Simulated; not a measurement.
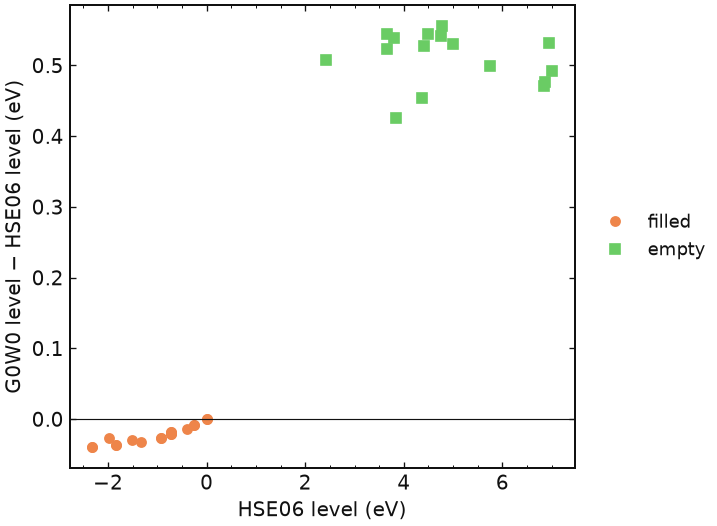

Change of each level from HSE06 to G0W0 against its HSE06 energy, both sets counted from their own valence top. Levels over 8 eV under the top or 5 eV above the conduction bottom aren't drawn.

System: zincblende ZnSe, space group F-43m, 2 atoms in the primitive cell, relaxed with r2SCAN; cubic a = 5.665 Å. Starting point: HSE06, built-in PAW set, no spin polarisation, no spin-orbit coupling, 6×6×6 k mesh, 420 eV cutoff, fixed occupations. Many-body step: G0W0 with empty bands 249, screening cutoff 180 eV and frequency treatment contour deformation.

> By how much does the gap open?

Over the k points that were corrected, the smallest gap goes from 2.42 eV in HSE06 (direct at Γ) to 2.93 eV in G0W0 (direct at Γ), a change of +0.51 eV (+21 %).

> What are the quasiparticle weights at the band edges?

The quasiparticle weight (renormalisation factor) lies between 0.78 and 0.83 for the top filled and first empty levels.

> Is the valence band stretched or squeezed?

Down to 2.3 eV under the top, the filled levels keep their depth under the top to within 0.04 eV.

| k point | HSE06 direct gap (eV) | G0W0 direct gap (eV) |
| --- | --- | --- |
| Γ | 2.42 | 2.93 |
| L | 4.57 | 5.14 |
| X | 6.16 | 6.62 |

The filled d shell of Zn makes GW gaps converge slowly, so they lie under their value at the basis limit. Spin-orbit coupling is left out, which matters for Se. The k mesh is thin for GW. The PAW data sets were made with another functional. Bands, cutoffs and mesh are finite, so these values aren't at the basis limit.

Time and hardware: the run behind this (2 atoms in its input) took 47 s on one NVIDIA H100 GPU, with 2 threads of AMD EPYC 7R13 (Zen 3). The host was shared, so the time is rough. The program was a development build.
